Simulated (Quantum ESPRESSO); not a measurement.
**Run report: Ti, geometry relaxation (part 1 of 2)**

The run: geometry relaxation of Ti (Cmcm, 2 atoms in the cell). Method and program: Kohn-Sham DFT of a periodic cell, PBEsol, GBRV 1.5 PBEsol, no spin polarisation (Quantum ESPRESSO 7.5).

The structure derives from an entry of the Crystallography Open Database.

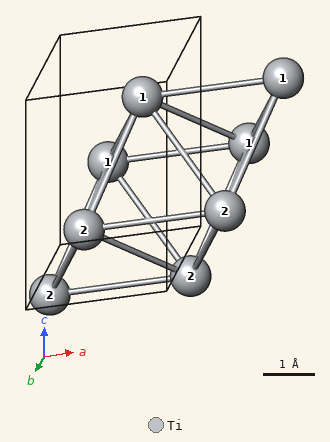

Fig. 1: The starting structure (ball-and-stick view of the cell of the calculation, repeated 2 × 2 × 1, seen at an oblique angle; atoms are numbered from 1 in the order of the input). An atom can appear more than once, as a periodic image.

Input file
```
&CONTROL
  calculation = 'relax'
  prefix = 'pwscf'
  outdir = './tmp'
  pseudo_dir = './pseudo'
  tprnfor = .true.
  tstress = .true.
  disk_io = 'low'
  nstep = 40
  forc_conv_thr = 0.0004
  etot_conv_thr = 1d-05
/
&SYSTEM
  ibrav = 0
  A = 2.9205
  nat = 2
  ntyp = 1
  ecutwfc = 45
  ecutrho = 360
  nbnd = 19
  occupations = 'smearing'
  smearing = 'fd'
  degauss = 0.00367493
/
&ELECTRONS
  conv_thr = 4d-10
  electron_maxstep = 120
  mixing_beta = 0.5
/
&IONS
  ion_dynamics = 'bfgs'
/
ATOMIC_SPECIES
Ti    47.8670 ti_pbesol_v1.4.uspp.F.UPF
CELL_PARAMETERS alat
   1.0000000000    0.0000000000    0.0000000000
  -0.5000000000    0.8747731351    0.0000000000
   0.0000000000    0.0000000000    1.6024653313
ATOMIC_POSITIONS alat
Ti     0.5000000000    0.2915910450    1.2018489985
Ti     0.0000000000    0.5831820901    0.4006163328
K_POINTS automatic
10 10 6 0 0 0
```

Run as:
```bash
OMP_NUM_THREADS=1 mpirun -n 2 pw.x -nk 2 -in pw.in > pw.out
```

Output
```
This program is part of the open-source Quantum ESPRESSO suite
     for quantum simulation of materials; please cite
         "P. Giannozzi et al., J. Phys.:Condens. Matter 21 395502 (2009);
         "P. Giannozzi et al., J. Phys.:Condens. Matter 29 465901 (2017);
         "P. Giannozzi et al., J. Chem. Phys. 152 154105 (2020);
          URL
     in publications or presentations arising from this work. More details at

     Message from routine setup:
     using ibrav=0 with symmetry is DISCOURAGED, use correct ibrav instead

     K-points division:     npool     =       2
     Subspace diagonalization in iterative solution of the eigenvalue problem:
     a serial algorithm will be used

     G-vector sticks info
     --------------------
     sticks:   dense  smooth     PW     G-vecs:    dense   smooth      PW
     Sum         761     379    121                27221     9599    1761

     Using Slab Decomposition

     bravais-lattice index     =            0
     lattice parameter (alat)  =       5.5189  a.u.
     unit-cell volume          =     235.6418 (a.u.)^3
     number of atoms/cell      =            2
     number of atomic types    =            1
     number of electrons       =        24.00
     number of Kohn-Sham states=           19
     kinetic-energy cutoff     =      45.0000  Ry
     charge density cutoff     =     360.0000  Ry
     scf convergence threshold =      4.0E-10
     mixing beta               =       0.5000
     number of iterations used =            8  plain     mixing
     energy convergence thresh.=      1.0E-05
     force convergence thresh. =      4.0E-04
     Exchange-correlation= SLA  PW   PSX  PSC
                           (   1   4  10   8   0   0   0)
     nstep                     =           40

     celldm(1)=   5.518945  celldm(2)=   0.000000  celldm(3)=   0.000000
     celldm(4)=   0.000000  celldm(5)=   0.000000  celldm(6)=   0.000000

     crystal axes: (cart. coord. in units of alat)
               a(1) = (   1.000000   0.000000   0.000000 )
               a(2) = (  -0.500000   0.874773   0.000000 )
               a(3) = (   0.000000   0.000000   1.602465 )

     reciprocal axes: (cart. coord. in units 2 pi/alat)
               b(1) = (  1.000000  0.571577 -0.000000 )
               b(2) = (  0.000000  1.143154  0.000000 )
               b(3) = (  0.000000 -0.000000  0.624038 )

     PseudoPot. # 1 for Ti read from file:
     ti_pbesol_v1.4.uspp.F.UPF
     Pseudo is Ultrasoft + core correction, Zval = 12.0
     Generated by new atomic code, or converted to UPF format
     Using radial grid of  851 points,  6 beta functions with:
                l(1) =   0
                l(2) =   0
                l(3) =   1
                l(4) =   1
                l(5) =   2
                l(6) =   2
     Q(r) pseudized with  6 coefficients,  rinner =    1.000   1.000   1.000
                                                       1.000   1.000

     atomic species   valence    mass     pseudopotential
     Ti               12.00    47.86700     Ti( 1.00)

      8 Sym. Ops., with inversion, found ( 4 have fractional translation)

   Cartesian axes

     site n.     atom                  positions (alat units)
         1        Ti     tau(   1) = (   0.5000000   0.2915910   1.2018490  )
         2        Ti     tau(   2) = (   0.0000000   0.5831821   0.4006163  )

     number of k points=   124  Fermi-Dirac smearing, width (Ry)=  0.0037

     Number of k-points >= 100: set verbosity='high' to print them.

     Dense  grid:    27221 G-vectors     FFT dimensions: (  36,  36,  54)

     Smooth grid:     9599 G-vectors     FFT dimensions: (  24,  24,  40)

     Check: negative core charge=   -0.000016

     Initial potential from superposition of free atoms

     starting charge      21.9999, renormalised to      24.0000

     negative rho (up, down):  2.085E-03 0.000E+00
     Starting wfcs are   20 randomized atomic wfcs

     Self-consistent Calculation

     iteration #  1     ecut=    45.00 Ry     beta= 0.50
     Davidson diagonalization with overlap
     ethr =  1.00E-02,  avg # of iterations =  3.6

     negative rho (up, down):  2.227E-03 0.000E+00

     total energy              =    -237.97736155 Ry
     estimated scf accuracy    <       1.27399913 Ry

     iteration #  2     ecut=    45.00 Ry     beta= 0.50
     Davidson diagonalization with overlap
     ethr =  5.31E-03,  avg # of iterations =  2.6

     negative rho (up, down):  1.813E-03 0.000E+00

     total energy              =    -238.28417094 Ry
     estimated scf accuracy    <       0.00946403 Ry

     iteration #  3     ecut=    45.00 Ry     beta= 0.50
     Davidson diagonalization with overlap
     ethr =  3.94E-05,  avg # of iterations =  4.4

     negative rho (up, down):  1.383E-03 0.000E+00

     total energy              =    -238.28755902 Ry
     estimated scf accuracy    <       0.00366275 Ry

     iteration #  4     ecut=    45.00 Ry     beta= 0.50
     Davidson diagonalization with overlap
     ethr =  1.53E-05,  avg # of iterations =  3.7

     negative rho (up, down):  1.354E-03 0.000E+00

     total energy              =    -238.28846806 Ry
     estimated scf accuracy    <       0.00361659 Ry

     iteration #  5     ecut=    45.00 Ry     beta= 0.50
     Davidson diagonalization with overlap
     ethr =  1.51E-05,  avg # of iterations =  2.3

     negative rho (up, down):  1.345E-03 0.000E+00

     total energy              =    -238.28922432 Ry
     estimated scf accuracy    <       0.00000434 Ry

     iteration #  6     ecut=    45.00 Ry     beta= 0.50
     Davidson diagonalization with overlap
     ethr =  1.81E-08,  avg # of iterations =  4.7

     negative rho (up, down):  1.342E-03 0.000E+00

     total energy              =    -238.28924887 Ry
     estimated scf accuracy    <       0.00000330 Ry

     iteration #  7     ecut=    45.00 Ry     beta= 0.50
     Davidson diagonalization with overlap
     ethr =  1.38E-08,  avg # of iterations =  1.9

     negative rho (up, down):  1.338E-03 0.000E+00

     total energy              =    -238.28924536 Ry
     estimated scf accuracy    <       0.00000689 Ry

     iteration #  8     ecut=    45.00 Ry     beta= 0.50
     Davidson diagonalization with overlap
     ethr =  1.38E-08,  avg # of iterations =  3.2

     negative rho (up, down):  1.338E-03 0.000E+00

     total energy              =    -238.28924670 Ry
     estimated scf accuracy    <          1.0E-09 Ry

     iteration #  9     ecut=    45.00 Ry     beta= 0.50
     Davidson diagonalization with overlap
     ethr =  4.31E-12,  avg # of iterations =  4.9

     negative rho (up, down):  1.338E-03 0.000E+00

     total energy              =    -238.28924671 Ry
     estimated scf accuracy    <          2.6E-09 Ry

     iteration # 10     ecut=    45.00 Ry     beta= 0.50
     Davidson diagonalization with overlap
     ethr =  4.31E-12,  avg # of iterations =  2.5

     negative rho (up, down):  1.338E-03 0.000E+00

     End of self-consistent calculation

     Number of k-points >= 100: set verbosity='high' to print the bands.

     the Fermi energy is    13.1830 ev

!    total energy              =    -238.28924671 Ry
     estimated scf accuracy    <          2.8E-10 Ry
     smearing contrib. (-TS)   =      -0.00144854 Ry
     internal energy E=F+TS    =    -238.28779817 Ry

     The total energy is F=E-TS. E is the sum of the following terms:
     one-electron contribution =     -81.41187290 Ry
     hartree contribution      =      48.48739125 Ry
     xc contribution           =     -35.70868482 Ry
     ewald contribution        =    -169.65463171 Ry

     convergence has been achieved in  10 iterations

     negative rho (up, down):  1.338E-03 0.000E+00

     Forces acting on atoms (cartesian axes, Ry/au):

     atom    1 type  1   force =     0.00000000   -0.00091226    0.00000000
     atom    2 type  1   force =     0.00000000    0.00091226    0.00000000

     Total force =     0.001290     Total SCF correction =     0.000000

     Computing stress (Cartesian axis) and pressure

     negative rho (up, down):  1.338E-03 0.000E+00
          total   stress  (Ry/bohr**3)                   (kbar)     P=      -47.29
  -0.00025985   0.00000000   0.00000000          -38.23        0.00        0.00
   0.00000000  -0.00033801   0.00000000            0.00      -49.72        0.00
   0.00000000   0.00000000  -0.00036650            0.00        0.00      -53.91

     BFGS Geometry Optimization
     Energy error            =      1.7E-06 Ry
     Gradient error          =      9.1E-04 Ry/Bohr

     number of scf cycles    =   1
     number of bfgs steps    =   0

     energy             new  =    -238.2892467088 Ry

     new trust radius        =       0.0009122581 bohr
     new conv_thr            =       0.0000000004 Ry

ATOMIC_POSITIONS (alat)
Ti               0.5000000000        0.2914257493        1.2018489985
Ti               0.0000000000        0.5833473858        0.4006163328

     NEW-OLD atomic charge density approx. for the potential

     Check: negative core charge=   -0.000016

     negative rho (up, down):  1.338E-03 0.000E+00

     Self-consistent Calculation

     iteration #  1     ecut=    45.00 Ry     beta= 0.50
     Davidson diagonalization with overlap
     ethr =  1.00E-06,  avg # of iterations =  2.0

     Threshold (ethr) on eigenvalues was too large:
     Diagonalizing with lowered threshold

     Davidson diagonalization with overlap
     ethr =  3.35E-10,  avg # of iterations =  4.2

     negative rho (up, down):  1.338E-03 0.000E+00

     total energy              =    -238.28924832 Ry
     estimated scf accuracy    <       0.00000004 Ry

     iteration #  2     ecut=    45.00 Ry     beta= 0.50
     Davidson diagonalization with overlap
     ethr =  1.69E-10,  avg # of iterations =  1.4

     negative rho (up, down):  1.338E-03 0.000E+00

     total energy              =    -238.28924832 Ry
     estimated scf accuracy    <          6.0E-09 Ry

     iteration #  3     ecut=    45.00 Ry     beta= 0.50
     Davidson diagonalization with overlap
     ethr =  2.48E-11,  avg # of iterations =  1.8

     negative rho (up, down):  1.338E-03 0.000E+00

     total energy              =    -238.28924832 Ry
     estimated scf accuracy    <          4.3E-10 Ry

     iteration #  4     ecut=    45.00 Ry     beta= 0.50
     Davidson diagonalization with overlap
     ethr =  1.78E-12,  avg # of iterations =  2.3

     negative rho (up, down):  1.338E-03 0.000E+00

     End of self-consistent calculation

     Number of k-points >= 100: set verbosity='high' to print the bands.

     the Fermi energy is    13.1830 ev

!    total energy              =    -238.28924832 Ry
     estimated scf accuracy    <          2.5E-11 Ry
     smearing contrib. (-TS)   =      -0.00144880 Ry
     internal energy E=F+TS    =    -238.28779952 Ry

     The total energy is F=E-TS. E is the sum of the following terms:
     one-electron contribution =     -81.41184576 Ry
     hartree contribution      =      48.48745013 Ry
     xc contribution           =     -35.70870601 Ry
     ewald contribution        =    -169.65469788 Ry

     convergence has been achieved in   4 iterations

     negative rho (up, down):  1.338E-03 0.000E+00

     Forces acting on atoms (cartesian axes, Ry/au):

     atom    1 type  1   force =     0.00000000   -0.00085831    0.00000000
     atom    2 type  1   force =     0.00000000    0.00085831    0.00000000

     Total force =     0.001214     Total SCF correction =     0.000012

     Computing stress (Cartesian axis) and pressure

     negative rho (up, down):  1.338E-03 0.000E+00
          total   stress  (Ry/bohr**3)                   (kbar)     P=      -47.17
  -0.00025974   0.00000000   0.00000000          -38.21        0.00        0.00
   0.00000000  -0.00033651   0.00000000            0.00      -49.50        0.00
   0.00000000   0.00000000  -0.00036573            0.00        0.00      -53.80

     Energy error            =      1.6E-06 Ry
     Gradient error          =      8.6E-04 Ry/Bohr

     number of scf cycles    =   2
     number of bfgs steps    =   1

     energy             old  =    -238.2892467088 Ry
     energy             new  =    -238.2892483231 Ry

     CASE: energy            _new < energy            _old

     WARNING: bfgs curvature condition failed, Theta= 0.850
     new trust radius        =       0.0010034839 bohr
     new conv_thr            =            4.0E-12 Ry

ATOMIC_POSITIONS (alat)
Ti               0.5000000000        0.2912439239        1.2018489985
Ti               0.0000000000        0.5835292112        0.4006163328

     NEW-OLD atomic charge density approx. for the potential

     Check: negative core charge=   -0.000016

     negative rho (up, down):  1.338E-03 0.000E+00

     Self-consistent Calculation

     iteration #  1     ecut=    45.00 Ry     beta= 0.50
     Davidson diagonalization with overlap
     ethr =  1.00E-06,  avg # of iterations =  2.0

     Threshold (ethr) on eigenvalues was too large:
     Diagonalizing with lowered threshold

     Davidson diagonalization with overlap
     ethr =  3.90E-10,  avg # of iterations =  4.2

     negative rho (up, down):  1.338E-03 0.000E+00

     total energy              =    -238.28924998 Ry
     estimated scf accuracy    <       0.00000005 Ry

     iteration #  2     ecut=    45.00 Ry     beta= 0.50
     Davidson diagonalization with overlap
     ethr =  2.03E-10,  avg # of iterations =  1.4

     negative rho (up, down):  1.338E-03 0.000E+00

     total energy              =    -238.28924998 Ry
     estimated scf accuracy    <          7.2E-09 Ry

     iteration #  3     ecut=    45.00 Ry     beta= 0.50
     Davidson diagonalization with overlap
     ethr =  3.00E-11,  avg # of iterations =  1.7

     negative rho (up, down):  1.338E-03 0.000E+00

     total energy              =    -238.28924998 Ry
     estimated scf accuracy    <          4.6E-10 Ry

     iteration #  4     ecut=    45.00 Ry     beta= 0.50
     Davidson diagonalization with overlap
     ethr =  1.92E-12,  avg # of iterations =  2.2

     negative rho (up, down):  1.338E-03 0.000E+00

     total energy              =    -238.28924998 Ry
     estimated scf accuracy    <          1.6E-11 Ry

     iteration #  5     ecut=    45.00 Ry     beta= 0.50
     Davidson diagonalization with overlap
     ethr =  1.00E-13,  avg # of iterations =  3.0

     negative rho (up, down):  1.338E-03 0.000E+00

     End of self-consistent calculation

     Number of k-points >= 100: set verbosity='high' to print the bands.

     the Fermi energy is    13.1829 ev

!    total energy              =    -238.28924998 Ry
     estimated scf accuracy    <          1.1E-12 Ry
     smearing contrib. (-TS)   =      -0.00144910 Ry
     internal energy E=F+TS    =    -238.28780088 Ry

     The total energy is F=E-TS. E is the sum of the following terms:
     one-electron contribution =     -81.41171563 Ry
     hartree contribution      =      48.48738741 Ry
     xc contribution           =     -35.70870504 Ry
     ewald contribution        =    -169.65476763 Ry

     convergence has been achieved in   5 iterations

     negative rho (up, down):  1.338E-03 0.000E+00

     Forces acting on atoms (cartesian axes, Ry/au):

     atom    1 type  1   force =     0.00000000   -0.00079625    0.00000000
     atom    2 type  1   force =     0.00000000    0.00079625    0.00000000

     Total force =     0.001126     Total SCF correction =     0.000004

     Computing stress (Cartesian axis) and pressure

     negative rho (up, down):  1.338E-03 0.000E+00
          total   stress  (Ry/bohr**3)                   (kbar)     P=      -47.15
  -0.00026035  -0.00000000   0.00000000          -38.30       -0.00        0.00
   0.00000000  -0.00033559   0.00000000            0.00      -49.37        0.00
   0.00000000   0.00000000  -0.00036562            0.00        0.00      -53.78

     Energy error            =      1.7E-06 Ry
     Gradient error          =      8.0E-04 Ry/Bohr

     number of scf cycles    =   3
     number of bfgs steps    =   2

     energy             old  =    -238.2892483231 Ry
     energy             new  =    -238.2892499827 Ry

     CASE: energy            _new < energy            _old

     new trust radius        =       0.0015052259 bohr
     new conv_thr            =            4.0E-12 Ry
```

Time and hardware: the PBEsol relaxation behind this (2 atoms in its input) needed 86 s of wall time on 2 MPI ranks of Arm Neoverse V2. The host was shared with other jobs.
